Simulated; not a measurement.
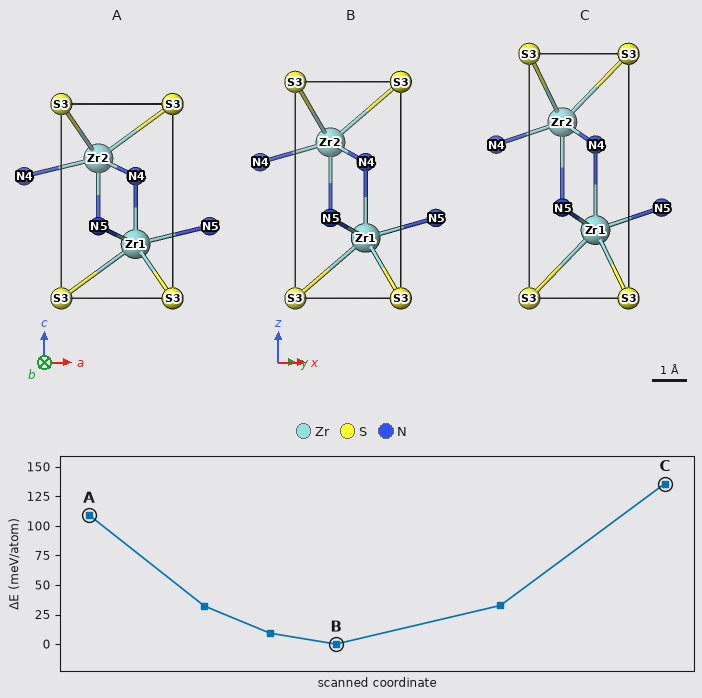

Frames of a one-coordinate scan of crystalline Zr2SN2 (P-3m1). x, y and z are the Cartesian axes of the input. Style: ball-and-stick. Shown: the cell of the calculation, along the b axis.

Method: DFT LDA, scalar-relativistic, plane waves, PAW. (plane-wave cutoff 420 eV; k-point mesh 9 × 9 × 6; occupations gaussian; smearing width 0.05 eV; no spin polarisation). Energies (free energies at the smearing named) are counted from the cell as listed in its source, which wasn't relaxed.

### Which coordinate changes from frame to frame?

The ratio of the cell's length along z to its lengths across, counted as 1 for the reference, is changed at fixed volume (a c/a path), with the atoms kept at their fractional coordinates. In the frames the relative ratio is 0.85 (A), 1.00 (B), 1.20 (C). The lowest computed point lies at the relative ratio 1.00 (0.0 meV/atom). At the ends of the scan the energy is 109.1 meV/atom (0.85) and 135.8 meV/atom (1.20). The unrelaxed reference is under a pressure of −9.7 GPa. The distortion keeps the space group P-3m1. At the relative ratio 1.20 the cell of the drawing goes a 3.605 → 3.392 Å, b 3.605 → 3.392 Å, c 6.412 → 7.241 Å.

Time and hardware: 6 of the runs behind this (LDA single point; inputs of 5 atoms) took 4.2 to 4.6 s of wall time each (median 4.4 s), on one thread (processor not recorded). The program was a development build.
